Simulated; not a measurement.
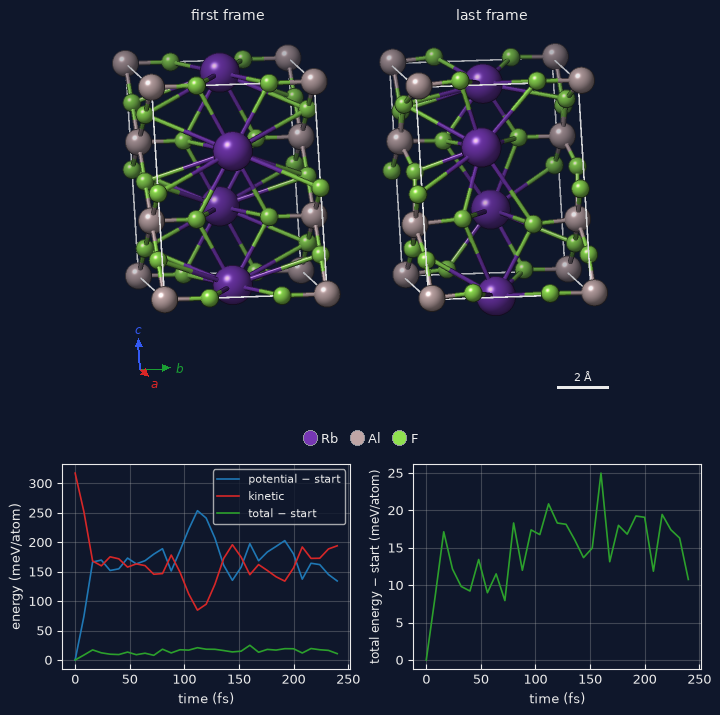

First-principles dynamics of an 18-atom cell of RbAlF$_{4}$ (set up in P4/mmm), 240 fs long. The picture is a ball-and-stick view of the simulation cell, seen slightly off an axis. Bonds to atoms that aren't drawn are left out.

All numbers below come from DFT PBE, scalar-relativistic, plane waves, PAW. Set-up: plane-wave cutoff 420 eV; k-point mesh 2 × 2 × 2; Fermi-Dirac smearing 0.224 eV; volume 1.1 times that of the reference crystal; constant energy (NVE); velocities drawn for 2600 K; time step 8 fs.

Question: How well is the energy conserved, and can the run be trusted?

Answer: The total energy moves between 0 and 25 meV per atom from its start, in jumps that begin near 0 fs. That is too much for reliable dynamics. The time step of 8 fs is long for the fastest vibrations here (lightest element fluorine). The mean temperature in the second half is 1319 K (standard deviation 220 K). The potential energy in the second half lies on average 173 meV per atom above the first frame. The mean pressure there is 2.5 GPa.

Cost: 54 s on 4 threads of Intel(R) Xeon(R) 6975P-C (Granite Rapids) (shared host), peak memory 0.77 GiB.
